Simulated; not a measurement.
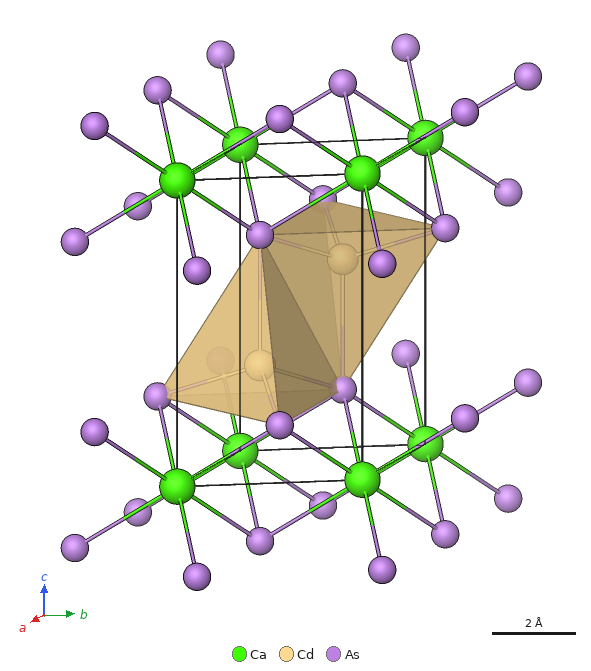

Shown here is a polyhedral view of the crystal, taken slightly off an axis. The conventional unit cell is drawn as a box. Some neighbours outside the box are added.

Contacts drawn as bonds: As–Ca up to 3.84 Å, As–Cd up to 3.42 Å (cut-off distances).

The composition is CaCd$_{2}$As$_{2}$.

Name the structure type.

Answer. CaAl₂Si₂ type.

What lies around Cd?

Answer. Each Cd has four As in a distorted tetrahedral arrangement at about 2.8 to 3.2 Å.

In how many dimensions do the bonds extend?

Answer. With all bonds counted the structure is a three-dimensional framework. Leaving out the bonds to Ca, what remains is CdAs layers parallel to (001).

Its origin is a structure as deposited in the Crystallography Open Database. The cell was then strained or its atoms displaced on purpose. It went into a calculation with the program.

Time and hardware: the PBE single point behind this (5 atoms in its input) took 48 s on one thread (processor not recorded). The program was a development build.
